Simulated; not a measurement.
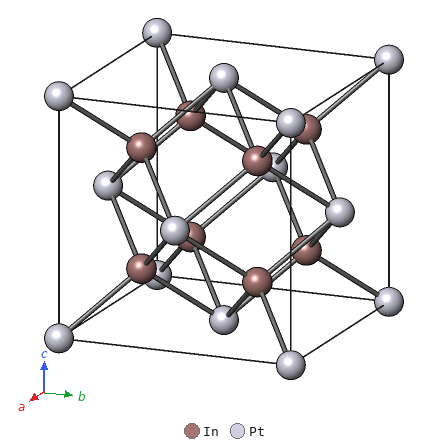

System: In₂Pt, space group Fm-3m (No. 225). The picture shows the conventional cell.

Input of the run:
```
crystal:
  lattice:
    - [0.0, 3.1855353587, 3.1855353587]
    - [3.1855353587, 0.0, 3.1855353587]
    - [3.1855353587, 3.1855353587, 0.0]
  atoms:
    - { symbol: In, position: [0.25, 0.25, 0.25] }
    - { symbol: In, position: [0.75, 0.75, 0.75] }
    - { symbol: Pt, position: [0.0, 0.0, 0.0] }
basis:
  ecutwfc: 420
  ecutrho_ratio: 4
kpoints:
  mp_grid: { grid: [10, 10, 10] }
hamiltonian:
  xc: pbesol
scf:
  occupations: { method: methfessel_paxton, width: 0.2 }
output: {}
phonons:
  supercell: [2, 2, 2]
  qpath:
    path:
      - [[0.0, 0.0, 0.0], [0.5, 0.0, 0.5], [0.625, 0.25, 0.625]]
      - [[0.375, 0.375, 0.75], [0.0, 0.0, 0.0], [0.5, 0.5, 0.5], [0.5, 0.25, 0.75], [0.5, 0.0, 0.5]]
    npoints: 6
  electrical_resistivity: { mesh: [20, 20, 20], temperatures: [50, 100, 200, 300, 500] }
  superconductivity: { mesh: [20, 20, 20], eliashberg_equations: false }
```

Run as:
```bash
dft run input.yaml --threads 8 --pin off --max-ram 15360MiB --backend cpu --events-out ev --progress --plain --runs-dir out
```

Computed with an electronic-structure code: plane-wave density functional theory, PAW datasets, Methfessel-Paxton smearing 0.2 eV: resistivity and Hall coefficient from the Boltzmann equation with scattering by harmonic phonons alone, displaced supercell. Level: PBEsol, no spin polarisation.

```csv
setting,value
PAW set,soft_2
wave cutoff,420 eV
k mesh,10×10×10
supercell,"(2, 2, 2)"
fine mesh,20×20×20
```

The resistivity zz equals the resistivity xx.

What does the calculation give for the resistivity xx and Hall coefficient against temperature? The temperature takes the values 50, 100, 200, 300, 500 K.

The resistivity xx rises from 0.503 μΩ·cm at temperature 50 K to 9.597 μΩ·cm at 500 K. The Hall coefficient falls from 19.96 ×10⁻¹¹ m³/C at temperature 50 K to 16.11 ×10⁻¹¹ m³/C at 500 K. The transport lambda xx is 0.292. The transport lambda zz is 0.292.

```csv
temperature (K),resistivity xx (μΩ·cm),Hall coefficient (×10⁻¹¹ m³/C)
50,0.503,19.96
100,1.606,17.27
200,3.688,16.28
300,5.677,16.13
500,9.597,16.11
```

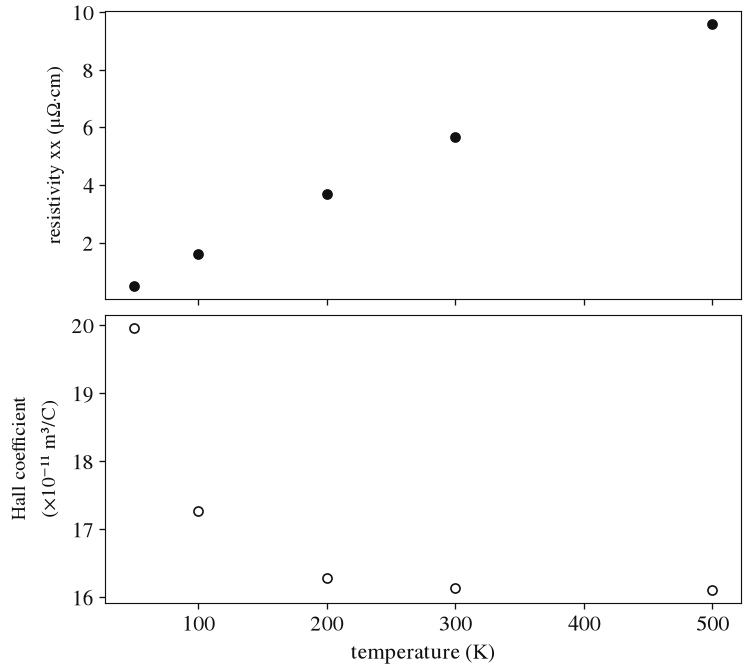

Limits of the calculation: no spin-orbit coupling, which matters for these elements; not converged in the fine mesh; small supercell, couplings not converged in it.

Time and hardware: the PBEsol phonon run behind this took 77 s of wall time on 8 threads of Intel Xeon 6975P-C (Granite Rapids), with a peak memory of 5.5 GiB. The host was shared with other jobs. The program was a development build.
